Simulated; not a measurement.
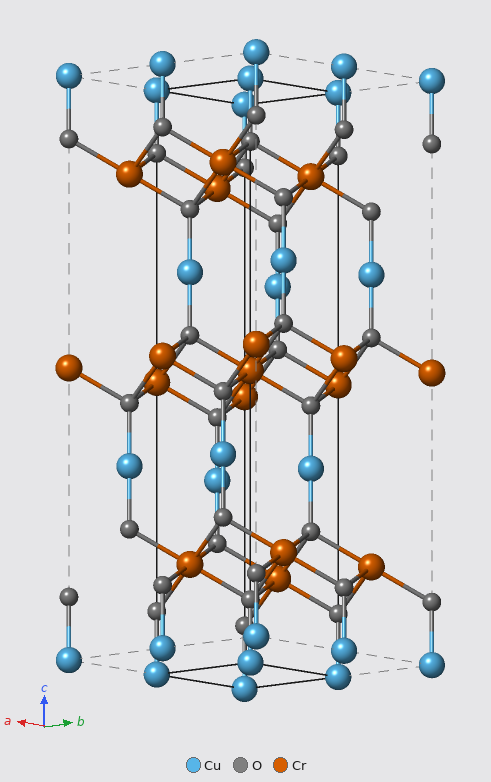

The structure above is drawn in ball-and-stick style and viewed from a general direction. The solid frame is a single conventional unit cell within a 2×2×1 block.

State composition, symmetry and coordination.

Formula: CrCuO2. The space group is R-3m (No. 166); the lattice is rhombohedral (trigonal R). The structure is of the kind named delafossite (3R) type. Counting shared atoms by their share gives 3 Cr, 3 Cu, 6 O, or 12 atoms. The coordination shell of Cu holds two O in a linear arrangement. O is coordinated by three Cr and one Cu in a distorted tetrahedral arrangement. The neighbours of Cr are six O in a distorted octahedral arrangement. Some metal-metal contacts may not be counted. The bonds build a three-dimensional framework.

Provenance: a structure as deposited in the Crystallography Open Database. Earlier steps of the study may have refined or changed the cell and positions. It went into a calculation with the program.

At this level of theory the cell isn't at rest (compressed, at 7 GPa), so its distances can differ from those at equilibrium, the more so the softer the solid.

Run time: the run behind this (8 atoms in its input) took 4.1 min (wall time) on 4 threads of Arm Neoverse V2, with a peak memory of 1.9 GiB. Launch command: `dft run input.yaml --threads 4 --pin off --max-ram 9216MiB --backend cpu --events-out ev --progress --plain --runs-dir out`. The host was shared, and the program was a development build.
